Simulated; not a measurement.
Y: single-point calculation

System: Y (slab, 3 atoms in the cell).
Method: DFT PBE, scalar-relativistic, plane waves, PAW, no spin polarisation.

The structure derives from an entry of the Crystallography Open Database. Figures and captions count atoms from 1; the log counts them from 0 in places.

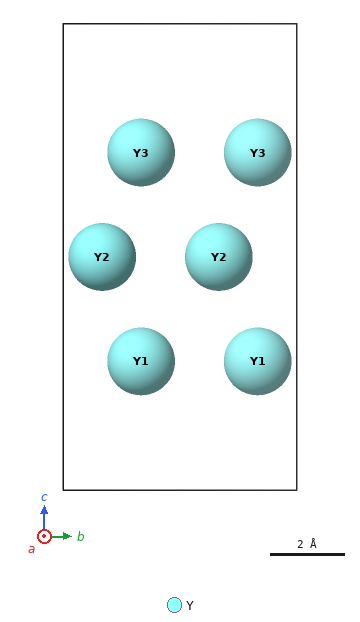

Figure 1. The structure (spheres-only view of the 1 × 2 repeat of the cell, with the vacuum cut short, along the a axis; atoms are numbered from 1 in the order of the input).

### The input
```yaml
crystal:
  lattice:
    - [3.6571046517, 0.0, 0.0]
    - [-1.8285523259, 3.1671455327, 0.0]
    - [0.0, 0.0, 20.674065978]
  atoms:
    - { symbol: "Y", position: [0.3333333333, 0.6666666667, 0.3627733416] }
    - { symbol: "Y", position: [0.6666666667, 0.3333333333, 0.5] }
    - { symbol: "Y", position: [0.3333333333, 0.6666666667, 0.6372266584] }
basis:
  ecutwfc: 420
kpoints:
  mp_grid: { grid: [12, 12, 1] }
hamiltonian:
  xc: pbe
scf:
  occupations: { method: gaussian, width: 0.1 }
output:
  forces: true
  stress: true
  eigenvalues: true
  write_density: true
  write_potential: true
  elf: true
  volumetric_format: npy
efield:
  axis: 3
  dipole_correction: true
```

Hardware: 1 thread of Arm Neoverse V1, 24 GiB of memory available, shared host.

Launched with:
```bash
dft run input.yaml --threads 1 --pin off --max-ram 2560MiB --backend cpu --events-out ev --progress --plain --runs-dir out
```

### The program's output
```
Engine: dft, aarch64-unknown-linux-gnu
Pseudopotentials: kind: paw
Pseudopotential: Y, paw, valence charge 11, recommended cutoff 420 eV (normal), Y.paw
Functional definition: PBE
  parameter kappa = 0.804
  parameter beta = 0.06672455060314922
  exchange = pbe_x(kappa = kappa, mu = beta*pi^2/3)
  correlation = pbe_c(beta = beta)
Crystal: 3 atoms, lattice volume = 239.459 Å³
Basis set: ecut = 420 eV, 4605 PW (Γ), exchange–correlation on 50×50×288 points (8 copies of the dense FFT grid, shifted against one another)
Bands: 21, of which v1, the nominal top of the filled ones, is band 17 counted from 1 (16 counted from 0)
Symmetry: 6 space group operations
k-points: 19 of 144 (time reversal used)
Non-local potential: Y, projectors of the file, l = 0: 3, l = 1: 2, l = 2: 2, l = 3: 1
PAW form: soft (Blöchl's): semilocal exchange-correlation on the pseudo side does not see the compensation charge
PAW one-centre angular grid: Y, 590 points (default); XC on 64 Gauss nodes
Initial density: superposition of atomic densities (neutral atoms: chi_scale 0, normalization atom), corrected by the library's trained network
Initial wavefunctions: pseudopotential atomic-orbital guess
Functional: x = pbe(κ = 0.804, μ = 0.2195149727645171), c = pbe(β = 0.06672455060314922)
SCF iter   1: F=—  HF=-11544.585652 eV  |F-HF|=—  |Δ(HF+E_count)|=         —  Δρ=3.27e-3  dr2=1.92e-1  ethr=1.77e-3  p=0.000 e·Å  D=2.93e-14 V/Å  ΔV_dip=-0.00 eV  dr2_dipole=1.21e-6  V_vac-E_F(+/−)=3.01/3.00 eV  ⟨swp⟩=5.9  Hψ=1765  notcnv=0
efield: sawtooth ramp at fractional position 0.9500 (placed from the atoms, in the widest stretch of the axis that holds none; the zero of the levels goes with the place), width 0.1000; the density the first Hamiltonian is built on has a dipole p = 0.000 e·Å; the dipole correction subtracts the counter field D = 2.93e-14 V/Å, which shifts the + side's vacuum level by -0.00 eV against the − side's; the planar-averaged density in the ramp window peaks in size at 1.8e-4 e/Å³
preconditioner: auto → LDOS  [metal: Δε(μ)=0.029 eV  Ē_g=1.892 eV  σ=0.100 eV  W_gap=0.16  n_scr=12 (ndim 8)  ℏωp=7.2 eV  f_vac=0.482  D(μ)=7.39/eV (n_scr^D=68)  β→1.0]
SCF iter   2: F=—  HF=-11544.576508 eV  |F-HF|=—  |Δ(HF+E_count)|=   9.14e-3  Δρ=1.27e-3  dr2=9.21e-3  ethr=5.81e-4  p=-0.000 e·Å  D=-3.11e-5 V/Å  ΔV_dip=0.00 eV  dr2_dipole=1.90e-6  V_vac-E_F(+/−)=3.19/3.19 eV  ⟨swp⟩=1.3  Hψ=557  notcnv=0
SCF iter   3: F=—  HF=-11544.576275 eV  |F-HF|=—  |Δ(HF+E_count)|=   2.33e-4  Δρ=5.55e-4  dr2=3.61e-3  ethr=2.79e-5  p=-0.000 e·Å  D=-4.10e-6 V/Å  ΔV_dip=0.00 eV  dr2_dipole=3.12e-8  V_vac-E_F(+/−)=3.21/3.21 eV  ⟨swp⟩=2.0  Hψ=654  notcnv=0
SCF iter   4: F=—  HF=-11544.576146 eV  |F-HF|=—  |Δ(HF+E_count)|=   1.29e-4  Δρ=1.83e-4  dr2=5.98e-4  ethr=1.09e-5  p=-0.000 e·Å  D=-4.32e-6 V/Å  ΔV_dip=0.00 eV  dr2_dipole=4.24e-8  V_vac-E_F(+/−)=3.23/3.23 eV  ⟨swp⟩=1.2  Hψ=441  notcnv=0
SCF iter   5: F=—  HF=-11544.576142 eV  |F-HF|=—  |Δ(HF+E_count)|=   3.79e-6  Δρ=5.40e-5  dr2=7.27e-5  ethr=1.81e-6  p=-0.000 e·Å  D=-3.40e-6 V/Å  ΔV_dip=0.00 eV  dr2_dipole=9.35e-10  V_vac-E_F(+/−)=3.24/3.24 eV  ⟨swp⟩=1.4  Hψ=408  notcnv=0
SCF iter   6: F=—  HF=-11544.576262 eV  |F-HF|=—  |Δ(HF+E_count)|=   1.21e-4  Δρ=1.38e-5  dr2=2.92e-6  ethr=2.20e-7  p=-0.000 e·Å  D=-2.12e-6 V/Å  ΔV_dip=0.00 eV  dr2_dipole=1.81e-9  V_vac-E_F(+/−)=3.24/3.24 eV  ⟨swp⟩=1.9  Hψ=429  notcnv=0
SCF iter   7: F=—  HF=-11544.576263 eV  |F-HF|=—  |Δ(HF+E_count)|=   2.11e-7  Δρ=4.71e-6  dr2=3.39e-7  ethr=8.85e-9  p=-0.000 e·Å  D=-5.57e-7 V/Å  ΔV_dip=0.00 eV  dr2_dipole=2.43e-10  V_vac-E_F(+/−)=3.24/3.24 eV  ⟨swp⟩=1.9  Hψ=459  notcnv=0
SCF iter   8: F=-11544.576263 eV  HF=-11544.576263 eV  |F-HF|=6.07e-9  |Δ(HF+E_count)|=   2.57e-8  Δρ=1.49e-6  dr2=1.92e-8  ethr=3.03e-10  p=-0.000 e·Å  D=-4.82e-7 V/Å  ΔV_dip=0.00 eV  dr2_dipole=3.99e-11  V_vac-E_F(+/−)=3.25/3.25 eV  ⟨swp⟩=10.9  Hψ=2898  notcnv=0
WARN: efield: at this solve's end the planar-averaged density reaches 1.26e-5 e/Å³ inside the ramp window [0.9016, 0.0984] (bound 1e-5 e/Å³); the window's nearer edge stands 5.47 Å from this solve's nearest atom along the axis. Its work functions, free energy, forces, stress, dipole, levels and responses can be off, and this figure does not tell by how much. A short vacuum, a low `basis.ecutwfc` or `basis.ecutrho_ratio` and negative occupations (`scf.occupations.method`) can put density there. See the manual's quickstart, § The vacuum guard
SCF 1 converged in 8 iterations: F = -11544.576263 eV  dr2 = 1.92e-8
  greatest PAW one-centre occupation: 0.994 electrons in one spin orbital (limit 2), on the Y atom at site 0 (counted from 0), in its partial waves of l = 0
```

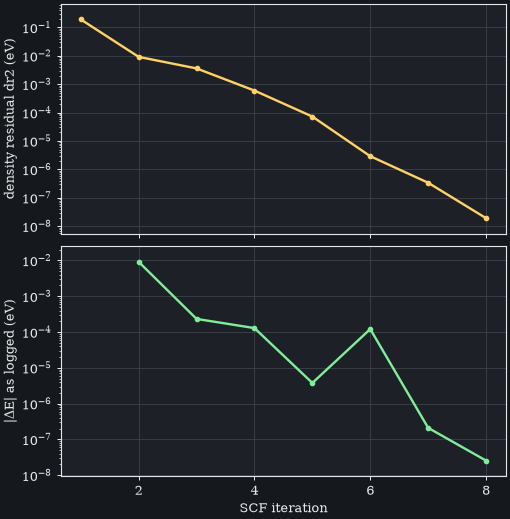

Figure 2. Convergence of the self-consistent field: density residual dr2 and size of the energy change against the SCF iteration. The residual falls at every step.

```
WARN: The output density's exchange-correlation potential varies sharply where the density is thin. Do not read a vacuum level from v_tot or v_xc, or from such a field of the output density. On a cell that repeats whose density bears no net charge and no dipole along the vacuum's axis use v_es (v_loc + v_h of the components); under efield.dipole_correction with no amplitude use v_es + v_field, which holds any external_charges[].barrier, or the levels of the report's work_function block, which leave it out; under a non-zero efield.amplitude the vacuum is tilted and has no level; on a cell that repeats and bears such a dipole with no correction it is tilted too, and efield.dipole_correction with no amplitude gives each side of its ramp a level where efield: is served; in a cell that repeats whose density bears a net charge (total_charge, or a fill off its count) it is curved and has none; of a slab under crystal.periodic whose density bears no net charge use v_es, which has a level on each side, short of where the two are joined; of another it falls or rises all the way out and has none; of a slab beside external_charges read slab_vacuum_level instead, which it has where they leave it neutral. The grid or the basis barely resolves most such structure, and the values can differ between equally converged runs; as a rule a tighter scf.convergence.dr2_threshold does not remove it. Where the density itself ripples (under the LDA too) a higher basis.ecutwfc lessens it. The files hold the spikes' plane waves up to the density's cutoff. Files: v_tot_of_output_density and the like, and their columns of v_z.tsv (output.write_potential); v_xc_of_output_density and the like, and their columns of v_comp_z.tsv (output.write_potential_components). Measured: with its Gaussian average of σ = 0.25 Å subtracted twice, the exchange-correlation potential is over 0.1 eV at 1875 of the grid points where the equally averaged density (valence and model cores) is under 1e-3 e/Å³, and 0.698 eV at the most among them, at an averaged density of 5.2e-7 e/Å³. The input density's (outcome.potential() and, of a run that writes arrays, v_tot and v_xc) is over 0.1 eV, so measured, at 875 points of its own thin density, 0.701 eV at the most. See output.write_potential in the manual, Limitations
SCF converged after 8 iterations
Free energy (F): -11544.576263 eV
Harris-Foulkes:  -11544.576263 eV  (|F-HF|=6.07e-9)
Internal energy: -11544.544145 eV  (E = F + TS)
E sigma→0 (E₀):  -11544.560204 eV
Entropy (-TS):   -0.032118 eV (-10.706 meV/atom)
Fermi energy:    2.099242 eV
Dipole field:    D = 0.000007 V/Å  (p = 0.000010 e·Å, saw-weighted, corrected)
Work function:   Φ+ = 3.2453 eV   Φ− = 3.2455 eV
Levels:          The Fermi level and band energies are counted from a zero that moves with the ramp; work functions are not
Vacuum region:   at the solve's end the planar-averaged density reaches 1.26e-5 e/Å³ inside the ramp window [0.9016, 0.0984] (bound 1e-5 e/Å³)
--- Per-component energies (eV) ---
  E_band       = -609.393577
  E_kinetic    = 910.388791
  E_local      = -12540.306666  (includes V_loc(G=0)·N_el)
  E_nonlocal   = 150.715272
  E_hartree    = 5811.024938
  E_xc         = -516.469248
  E_vxc        = -592.456191  (∫ρ·V_xc dr)
  E_paw        = -8476.038156  (= ΣΔE_a)
  E_vpaw       = -159.790613  (= ΣTr[D̂ρ^β])
  E_aug_tail   = 0.000010  (compensation charges beyond the density's cutoff)
  E_efield     = 0.000000  (sawtooth field / dipole correction)
  E_vefield    = 0.000000  (∫n·V_field dr)
  E_ewald      = 3116.140915
  E_smearing   = -0.032118  (= −TS)
  E_closure    = -0.000000  (closes the sum)
  Σ components = -11544.576263   (vs F -11544.576263, Δ=0.00e0)
--- Forces (eV/Å), atoms counted from 1 ---
  atom   1  Y      0.00000000     0.00000000     0.13550103
  atom   2  Y      0.00000000    -0.00000000     0.00003678
  atom   3  Y     -0.00000000     0.00000000    -0.13554208
  max |Σ_I F_I| component: 4.27e-6 eV/Å
--- Stress (GPa, compression-positive) ---
       -0.894610       0.000000       0.000000
        0.000000      -0.894610       0.000000
        0.000000       0.000000      -0.514615
  P = ⅓ Tr σ = -0.7679 GPa (-7.679 kbar)
--- Band table (eV; the first three rows and the last of 19) ---
  k-point 0: bands = ["-41.0073", "-41.0063", "-40.3195", "-21.1097", "-21.0537", "-20.7852", "-20.7852", "-20.7837", "-20.7837", "-20.3129", "-20.1181", "-20.1181", "-2.1214", "-1.2604", "-0.0895", "2.2180", "2.3443", "3.0034", "3.6492", "3.6492", "3.7387"]
  k-point 1: bands = ["-41.0050", "-41.0041", "-40.3173", "-21.1034", "-21.0515", "-20.8095", "-20.8093", "-20.7910", "-20.7893", "-20.3107", "-20.1414", "-20.1235", "-1.9785", "-1.1207", "0.0472", "2.2238", "2.3724", "2.9000", "3.4588", "3.5206", "3.7573"]
  k-point 2: bands = ["-40.9989", "-40.9981", "-40.3114", "-21.0864", "-21.0457", "-20.8783", "-20.8743", "-20.8067", "-20.8045", "-20.3057", "-20.2042", "-20.1385", "-1.5709", "-0.7282", "0.4210", "2.1976", "2.3396", "2.7224", "3.0022", "3.2578", "3.7500"]
  k-point 18: bands = ["-40.9693", "-40.9693", "-40.2829", "-21.0493", "-21.0330", "-21.0280", "-21.0262", "-21.0206", "-20.9966", "-20.3587", "-20.3434", "-20.2916", "1.4779", "1.5445", "1.6752", "1.9563", "2.2928", "2.3537", "2.5795", "2.6541", "2.7084"]
```

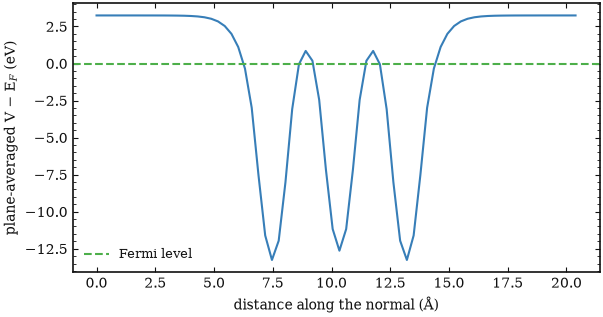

Figure 3. Plane average of the electrostatic potential energy of an electron across the cell, from the Fermi level. The vacuum level lies 3.25 eV above the Fermi level.

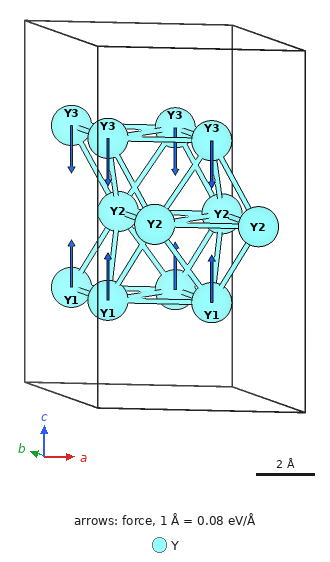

Figure 4. Forces on the atoms as blue arrows (ball-and-stick view of the 2 × 2 repeat of the cell, with the vacuum cut short, seen slightly off an axis; atoms are numbered from 1 in the order of the input). The largest act on Y1, Y3 (0.14 eV/Å). The geometry is not a stationary point of this energy.

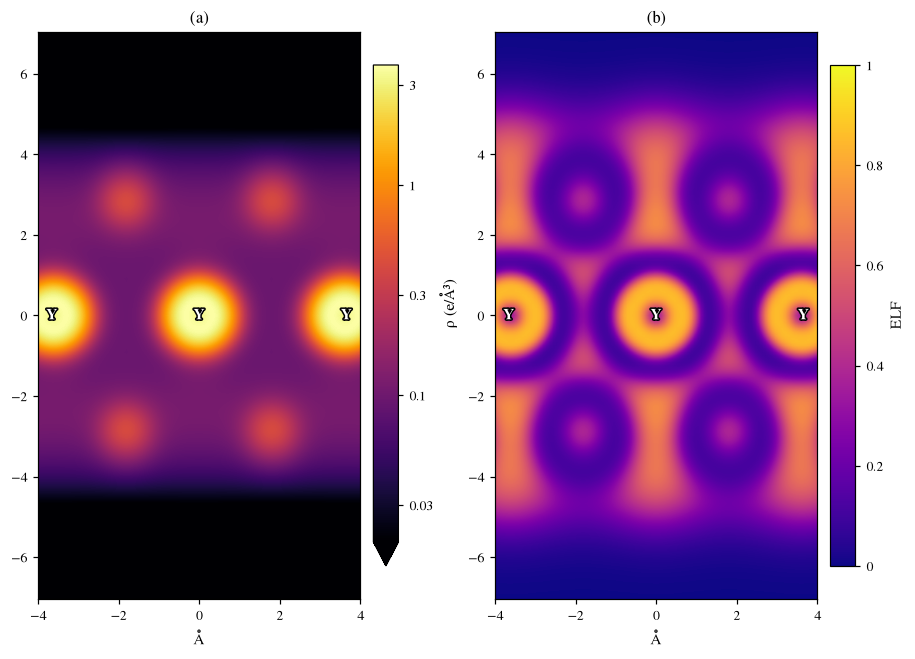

Figure 5. (a) valence electron density; (b) ELF on the (010) plane of the calculation cell, a cut from vacuum to vacuum. Atoms in the plane: Y. Y–Y (3.66 Å): ρ at the midpoint is about 0.1 e/Å³; the ELF is about 0.30 at the midpoint; no shared electron pair. The density dies away to nearly zero in the vacuum. The strong features right at Y lie inside the PAW spheres (semicore, d or f shells) and say nothing about bonding. In a PAW calculation such maps are meaningful between the atoms, not at the nuclei.

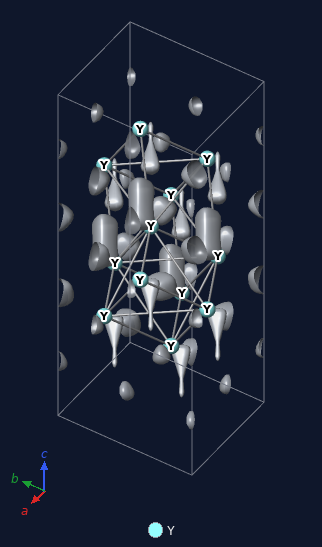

Figure 6. Isosurface of the ELF at 0.65 (grey), seen at an oblique angle. Core shells and regions of very low density are left out. Sticks mark near contacts. Counts are for one cell; the picture repeats the cell along the surface.  Values along some short contacts: Y–Y (3.54 Å): the ELF is about 0.20 at the midpoint; no localised pair between them. Y–Y (3.66 Å): the ELF is about 0.30 at the midpoint (no localised pair between them).

### Key numbers

| quantity | value |
| --- | --- |
| outcome | converged |
| electrons treated | 33 |
| free energy | −11544.5763 eV |
| work function, top face | 3.25 eV |
| work function, bottom face | 3.25 eV |
| Fermi energy | 2.099 eV |
| gap on the k-point mesh | none (metallic) |
| work function (upper face) | 3.25 eV |
| largest force (length of the vector) | 0.136 eV/Å |
| wall time | 9.9 s |
| peak memory | 0.38 GiB |

### Remarks

Warnings of the run: the density in the vacuum is higher than it should be, so vacuum levels may be off; the exchange-correlation potential is rough where the density is thin.
